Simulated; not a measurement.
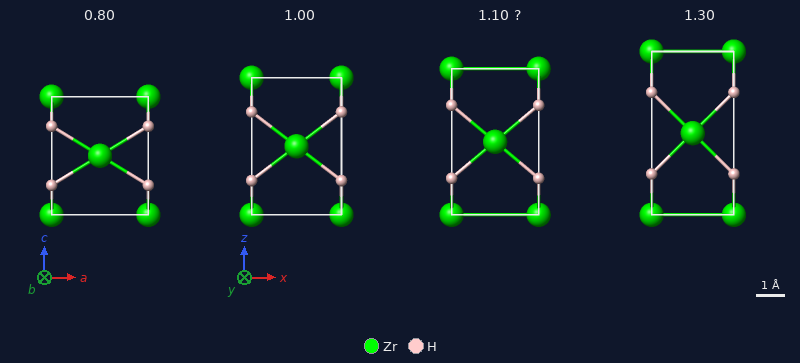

Crystalline ZrH (P4_2/mmc): the ratio of the cell's length along z to its lengths across, counted as 1 for the reference, is changed at fixed volume (a c/a path), with the atoms kept at their fractional coordinates. x, y and z are the Cartesian axes of the input. Style: ball-and-stick. Shown: the cell of the calculation, along the b axis.

These are results of DFT r2SCAN, scalar-relativistic, plane waves, PAW, not measurements. (plane-wave cutoff 500 eV; k-point mesh 16 × 16 × 12; occupations gaussian; smearing width 0.15 eV; no spin polarisation). Energies (free energies at the smearing named) are counted from the cell as listed in its source, which wasn't relaxed.

```csv
axial ratio over its reference value,ΔE (meV/atom)
0.80,44.4
0.85,33.4
0.92,14.1
0.96,4.3
1.00,0.0
1.05,4.4
1.10,?
1.20,83.1
1.30,174.2
```

### Fill in the missing row.

A straight line between the two neighbours gives 30.6 meV/atom. A cubic through the four nearest rows (1.00, 1.05, 1.20, 1.30) gives, with Lagrange weights, (−0.3333)(0.0) + (1.0667)(4.4) + (0.3333)(83.1) + (−0.0667)(174.2) = 20.8 meV/atom. The calculation gives 20.5 meV/atom, so the cubic is 0.3 meV/atom too high and the straight line 10.1 meV/atom too high, as the curve bends upwards here.

The whole profile:

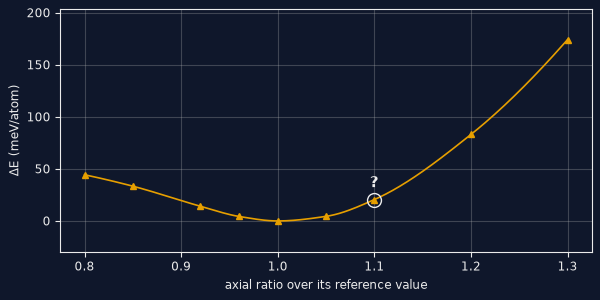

Time and hardware: 9 of the runs behind this (r2SCAN single point; inputs of 4 atoms) needed 25 to 37 s of wall time each (median 34 s), on one thread of Arm Neoverse V2. Launch command: `dft run input.yaml --threads 1 --pin off --max-ram 2560MiB --backend cpu --events-out ev --progress --plain --runs-dir out`. The hosts were shared, and the program was a development build.
